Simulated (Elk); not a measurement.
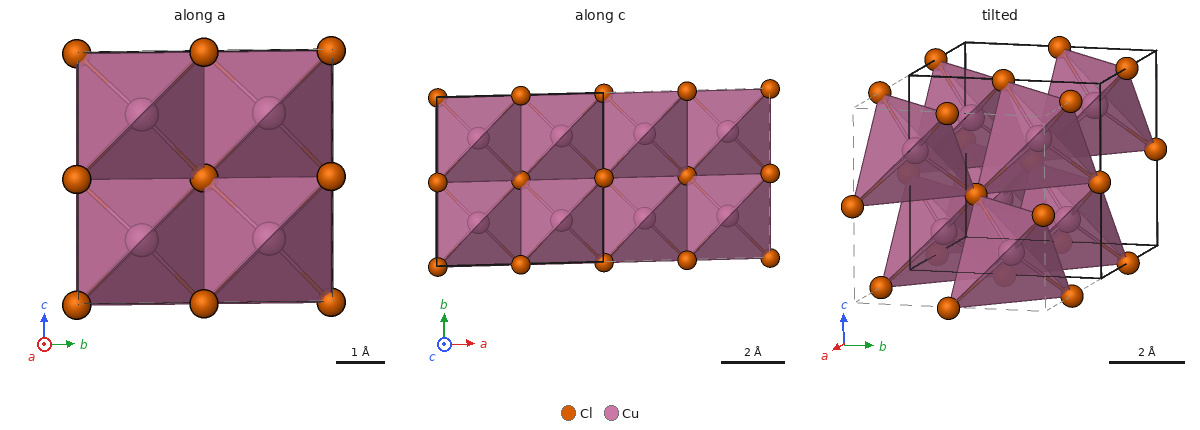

The image is a polyhedral drawing of a crystal, viewed along the a axis, along the c axis and slightly off an axis. 2×1×1 cells are drawn; the solid outline is the drawn cell (a repeat of the simulation cell).

In words:

- The material is CuCl.
- No point symmetry survives, so the space group is P1.
- It is a distorted form of a face-centred cubic structure, space group F-43m (No. 216) within 0.25 Å: zinc blende (sphalerite type).
- One cell contains 4 Cu, 4 Cl, 8 atoms in all.
- The polyhedra are CuCl4 tetrahedra; they share corners.
- Cl bonds to four Cu in a tetrahedral arrangement at about 2.3 Å. Each Cu atom is coordinated by four Cl in a tetrahedral arrangement at about 2.3 Å.
- The bonds build a three-dimensional framework.

The cell started as a structure listed in the Materials Project. The cell was then strained or its atoms displaced on purpose. It was run through Elk as a DFT input.

Cost: the Elk run behind this (2 atoms in its input) took 5.9 min (wall time) on one thread of Intel Xeon 6975P-C (Granite Rapids). Launch command: `OMP_NUM_THREADS=1 elk`. The host was shared with other jobs, which can slow a run.
